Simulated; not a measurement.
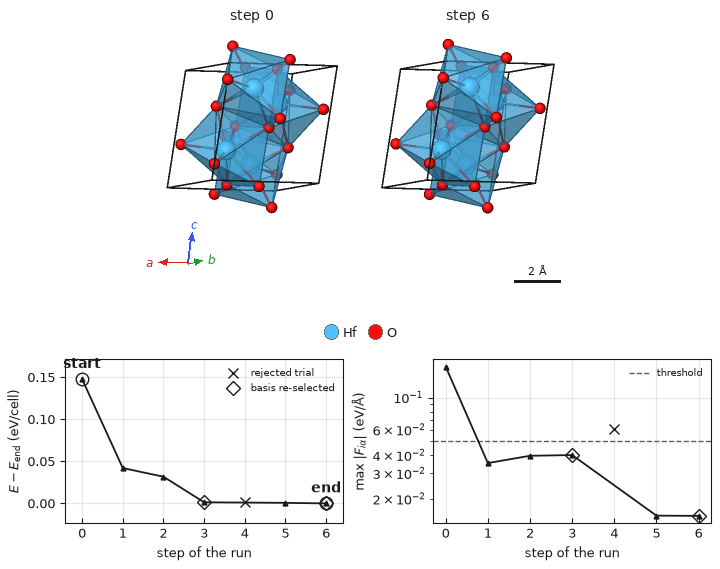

First and last geometry of a relaxation of crystalline HfO$_{2}$ (set up in P2_1/c) (coarse preliminary run), with the history of the run. Style: polyhedral. Shown: the cell of the calculation, from a free direction.

Theory: DFT PBE, scalar-relativistic, plane waves, PAW.

Input file:
```yaml
crystal:
  lattice:
    - [5.0941750112, 0.0, 0.0]
    - [0.0, 5.1506447, 0.0]
    - [-0.8761689838, 0.0, 5.2029534954]
  atoms:
    - { symbol: Hf, position: [0.27613578, 0.45806468, 0.70790733] }
    - { symbol: Hf, position: [0.72386422, 0.95806468, 0.79209267] }
    - { symbol: Hf, position: [0.72386422, 0.54193532, 0.29209267] }
    - { symbol: Hf, position: [0.27613578, 0.04193532, 0.20790733] }
    - { symbol: O, position: [0.44799782, 0.74252595, 0.97857799] }
    - { symbol: O, position: [0.55200218, 0.24252595, 0.52142201] }
    - { symbol: O, position: [0.55200218, 0.25747405, 0.02142201] }
    - { symbol: O, position: [0.44799782, 0.75747405, 0.47857799] }
    - { symbol: O, position: [0.06836078, 0.33075888, 0.34625278] }
    - { symbol: O, position: [0.93163922, 0.83075888, 0.15374722] }
    - { symbol: O, position: [0.93163922, 0.66924112, 0.65374722] }
    - { symbol: O, position: [0.06836078, 0.16924112, 0.84625278] }
basis:
  ecutwfc: 420
kpoints:
  mp_grid: { grid: [4, 4, 4] }
hamiltonian:
  xc: pbe
scf:
  occupations: { method: gaussian, width: 0.1 }
output:
  forces: true
  stress: true
  eigenvalues: true
relax:
  adjacent_minimum: "off"
  f_tol: 0.05
  max_steps: 80
  cell: { stress_tol: 0.5 }
```

Run as
```bash
dft run input.yaml --threads 8 --pin off --max-ram 16384MiB --backend cpu --events-out ev --progress --plain --runs-dir out
```

Read the history and describe the run.

Answer. It converged. The largest moves relative to the cell, 0.007 Å, are those of O5, O6, O7 and O8. O5 goes along [2 0 −3]. By element the largest moves are O 0.007 Å, Hf 0.004 Å. Cell: a 5.094 → 5.157 Å (+1.2 %), b 5.151 → 5.216 Å (+1.3 %), c 5.276 → 5.343 Å (+1.3 %). Volume +3.8 %. Among the contacts that change: Hf1–Hf3 3.444 → 3.494 Å, Hf1–Hf2 3.420 → 3.465 Å, Hf1–Hf3 (another image) 3.296 → 3.336 Å, Hf1–Hf4 3.399 → 3.438 Å. The space group stays P2_1/c (No. 14). After 3 accepted moves (6 points after the start) the energy has fallen by 0.148 eV per cell of the calculation. Largest force component: 0.16 eV/Å at the start, 0.015 eV/Å at the end. The pressure goes from 9.36 to 0.12 GPa. The line search rejected the trial step at point 4 of the run, counted from 0. At 2 points the geometry stayed and the basis and grid were re-selected for the new cell (energy shift of 30.4 meV per cell of the calculation at most each time).

| step | E − E(0), meV/atom | largest force component, eV/Å | pressure, GPa | volume, Å³/atom | note |
| --- | --- | --- | --- | --- | --- |
| 0 | 0.00 | 0.1633 | 9.36 | 11.376 |  |
| 1 | -8.82 | 0.0353 | -1.72 | 11.886 |  |
| 2 | -9.67 | 0.0396 | -0.15 | 11.802 |  |
| 3 | -12.21 | 0.0401 | 0.21 | 11.802 | same geometry, new basis |
| 4 | -12.14 | 0.0602 | 0.30 | 11.813 | rejected |
| 5 | -12.26 | 0.0153 | 0.12 | 11.811 |  |
| 6 | -12.32 | 0.0152 | 0.12 | 11.811 | same geometry, new basis |

Run time: the PBE cell relaxation behind this (12 atoms in its input) took 72 s of wall time on 8 threads of Intel Xeon at 2.5 GHz (Skylake/Cascade Lake), with a peak memory of 1 GiB. The host was shared, and the program was a development build.
